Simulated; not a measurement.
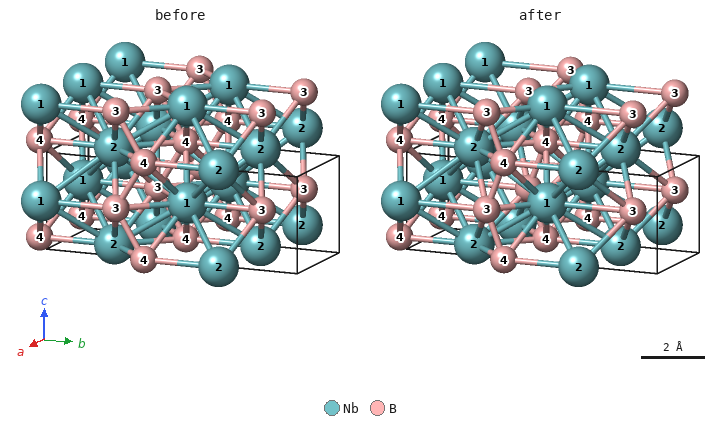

Left: a symmetric starting cell of NbB. Right: the same structure after one change, at the same scale. Style: ball-and-stick. Shown: the conventional cell (2 times the calculation's cell), repeated 2 × 1 × 2 with one cell outlined, slightly off an axis. Lengths and directions refer to the drawn axes.

Level of theory: DFT PBE, scalar-relativistic, plane waves, PAW. Set-up: plane-wave cutoff 420 eV; k-point mesh 12 × 12 × 12; occupations gaussian; smearing width 0.1 eV; no spin polarisation.

**What distinguishes the right structure from the left one?**

A single atom, B3, is moved by 0.37 Å along +b. No relaxation follows. The starting cell wasn't computed here and needn't be at equilibrium, so the pressure needn't be due to the change alone.

**How do the computed properties respond?**

Near-neighbour distances before and after: B–Nb 2.600 → 2.600 to 2.975 Å, B–Nb 2.416 → 2.155 to 2.563 Å, B–B 1.860 → 1.694 Å. The space group (tolerance 0.01 Å) goes from Cmcm (No. 63) to Amm2 (No. 38). The pressure is 11.1 GPa (not all of it need come from the change, since the unchanged cell can be under pressure at this level too). The principal stresses (compression positive) are 20.2 GPa along b, 9.4 GPa along a, 3.7 GPa along c. The largest force is 4.9 eV/Å, on B3, along −b. The forces mostly point back along the displacements (cosine −0.86).

Run time: the PBE single point behind this (4 atoms in its input) took 11 s of wall time on one thread (processor not recorded). The program was a development build.
